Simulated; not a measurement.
# LaZnSbO: what the fields show

Input file:

```
crystal:
  lattice:
    - [4.246295, 0.0, 0.0]
    - [0.0, 4.246295, 0.0]
    - [0.0, 0.0, 9.666095]
  atoms:
    - { symbol: La, position: [0.0, 0.5, 0.880692] }
    - { symbol: La, position: [0.5, 0.0, 0.119308] }
    - { symbol: Zn, position: [0.0, 0.0, 0.5] }
    - { symbol: Zn, position: [0.5, 0.5, 0.5] }
    - { symbol: Sb, position: [0.5, 0.0, 0.68015] }
    - { symbol: Sb, position: [0.0, 0.5, 0.31985] }
    - { symbol: O, position: [0.5, 0.5, 0.0] }
    - { symbol: O, position: [0.0, 0.0, 0.0] }
basis:
  ecutwfc: 420
kpoints:
  mp_grid: { grid: [8, 8, 4] }
hamiltonian:
  xc: lda
scf:
  occupations: { method: gaussian, width: 0.1 }
output:
  forces: true
  stress: true
  eigenvalues: true
  write_density: true
  write_potential: true
  elf: true
  volumetric_format: npy
relax:
  adjacent_minimum: "off"
  f_tol: 0.005
  max_steps: 80
  cell: { stress_tol: 0.05 }
```

Command:

```sh
dft run input.yaml --threads 4 --pin off --max-ram 10240MiB --backend cpu --events-out ev --progress --plain --runs-dir out
```

Below, planes, directions and counts refer to the conventional cell (a = 4.15 Å, b = 4.15 Å, c = 9.30 Å, α = 90.00°, β = 90.00°, γ = 90.00°).

The fields are those of the run's last geometry, not of the input's.

Space group P4/nmm; a structure from a database of computed crystals, not necessarily the ambient phase.

These are results of an electronic-structure code, DFT LDA, scalar-relativistic, plane waves, PAW, not measurements.

The density is the valence pseudo-density of a PAW calculation; it isn't the true density close to the nuclei.

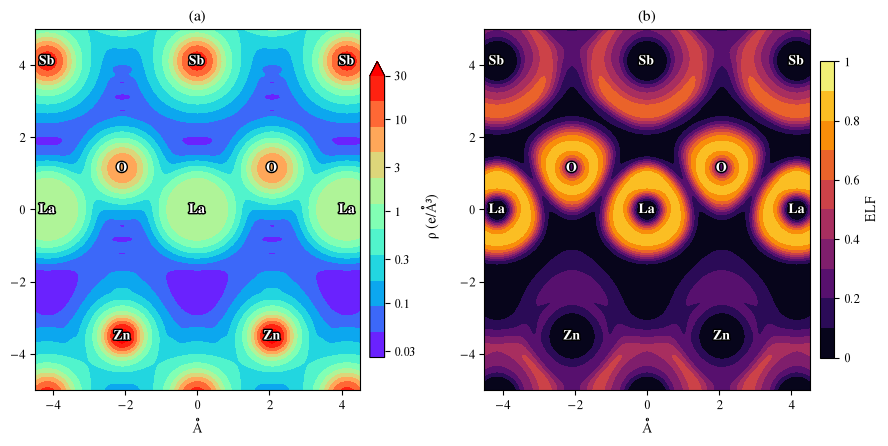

Figure 1. (a) valence charge density (pseudo); (b) electron localisation function on the (100) plane of the conventional cell.

> Read the bonding off the picture.

Atoms in the plane: La, Zn, Sb and O.
La–O (2.37 Å): ρ is about 0.51 e/Å³ halfway; the ELF is about 0.30 at the midpoint: no shared electron pair shows on this line.
Between the atoms the lowest density in this plane is 0.03 e/Å³.
The features right at La lie inside the PAW spheres, where the map follows smoothed inner orbitals and isn't to be read closely.

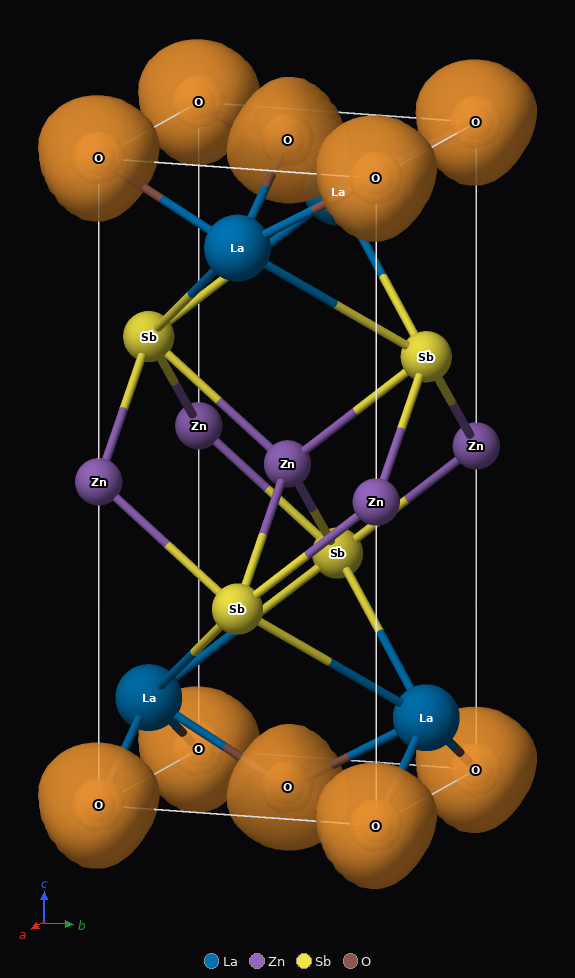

Figure 2. Isosurface of the ELF at 0.7 (orange), seen slightly off an axis. Only the valence region is drawn (cores and ρ < 0.01 e/Å³ removed). Sticks mark near contacts.

> Describe the localisation domains.

The ELF exceeds this value in two regions wrapped around O (the valence shell of each), counted in one cell of 8 atoms. Any copies at cell faces, edges or corners count once. Profiles from the grid: Zn–Sb (2.67 Å): the ELF reaches about 0.50 near the midpoint.

> Does the calculation give a band gap?

It has no gap at the Fermi level in this calculation.

Cost: the LDA cell relaxation behind this (8 atoms in its input) took 2.9 min of wall time on 4 threads of Arm Neoverse N1, with a peak memory of 0.79 GiB. The host was shared with other jobs. The program was a development build.
